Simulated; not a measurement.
# MoS2 (P6_3/mmc): equation of state

Aim: energy against volume of MoS2 in PBE, for its equilibrium volume and stiffness.

Program: an electronic-structure code. These are calculated values, not measurements. Logs are shortened: lines on timing, memory, paths and dates and some standing lists are left out, and cuts for length are marked.

## 1. The crystal as given

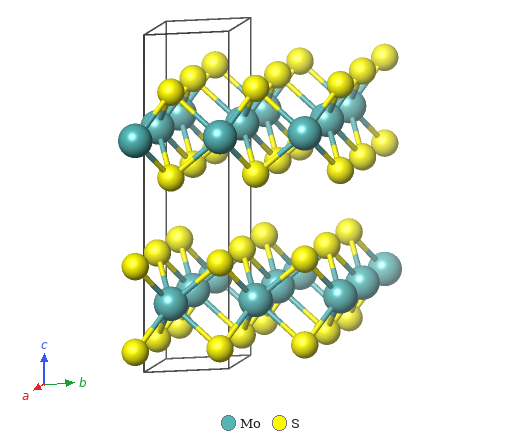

The structure, seen slightly off an axis (molybdenum teal, sulfur yellow).

## 2. Equation of state, PBE

Potentials or basis: all-electron LAPW, scalar-relativistic.

No new run: the results of the series are fitted here.

Results:

```
Equilibrium volume                        : 18.11 Å³/atom
Bulk modulus at fixed shape and positions : 143 GPa
Pressure derivative of the bulk modulus   : 4.4
```

Energy against volume, from the lowest point:
```
volume (Å³/atom)  energy (meV/atom)
          16.792              48.69
          17.149              24.73
          17.507               9.20
          17.864               1.20
          18.221               0.00
          18.578               4.90
          18.936              15.28
```

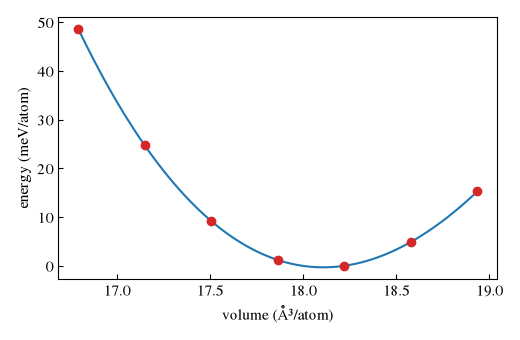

E(V) and its fit.

Caveat: the cell was scaled at fixed shape and fractional positions, which overstates the stiffness of a crystal with free parameters, most of all of layers and chains; this functional lacks dispersion, which binds the layers, so the pressure and a relaxed spacing across them are unreliable.

Cost: the PBE equation of state behind this (6 atoms in its input) took 1.8 min on 4 threads of Arm Neoverse V2. The host was shared, so the time is rough. The program was a development build.
